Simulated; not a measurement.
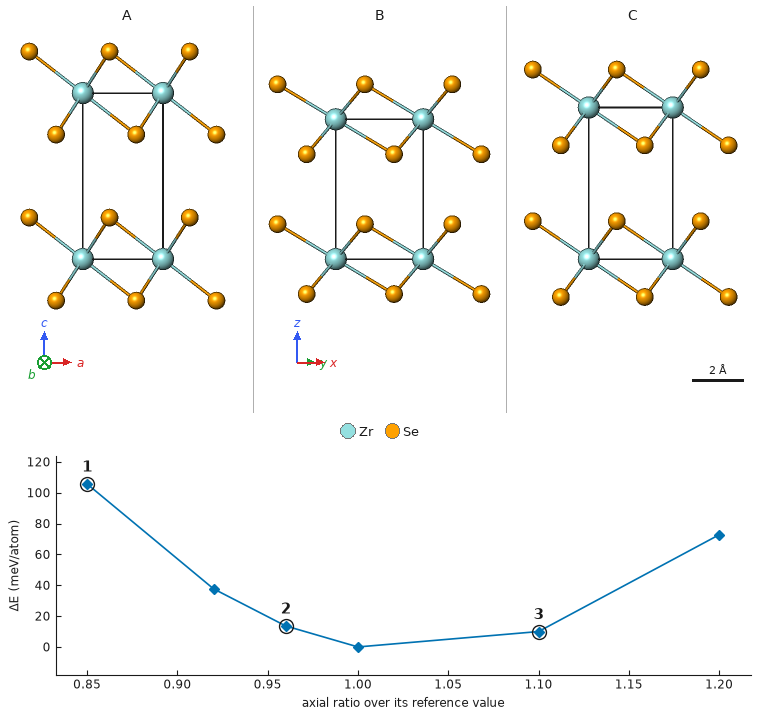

A scan of solid ZrSe$_{2}$ (P-3m1): the ratio of the cell's length along z to its lengths across, counted as 1 for the reference, is changed at fixed volume (a c/a path), with the atoms kept at their fractional coordinates. x, y and z are the Cartesian axes of the input. The frames are shuffled; the numbered points of the plot belong to them. The picture is a ball-and-stick view of the cell of the calculation, repeated 1 × 2 × 1 with one cell outlined, seen along the b axis.

The calculation used DFT LDA, scalar-relativistic, plane waves, PAW. (plane-wave cutoff 420 eV; k-point mesh 12 × 12 × 6; occupations gaussian; smearing width 0.03 eV; no spin polarisation). Energies (free energies at the smearing named) are counted from the cell as listed in its source, which wasn't relaxed.

> Match the frames to the points.

Point 1 is frame B (the relative ratio 0.85, 105.7 meV/atom); 2 is frame C (the relative ratio 0.96, 13.6 meV/atom); 3 is frame A (the relative ratio 1.10, 10.0 meV/atom). Of the computed points the lowest is at the relative ratio 1.00, 0.0 meV/atom. The unrelaxed reference is under a pressure of −3.2 GPa. The distortion keeps the space group P-3m1. At the relative ratio 1.20 the cell of the drawing goes a 3.798 → 3.574 Å, b 3.798 → 3.574 Å, c 6.192 → 6.992 Å. The band gap on the mesh, 0.30 eV in the reference, closes at 1.10, 1.20.

Time and hardware: 6 of the runs behind this (LDA single point; inputs of 3 atoms) took 11 to 15 s of wall time each (median 13 s), on one thread (processor not recorded). Launch command: `dft run input.yaml --threads 1 --pin off --max-ram 1228MiB --backend cpu --events-out ev --progress --plain --runs-dir out`. The program was a development build.
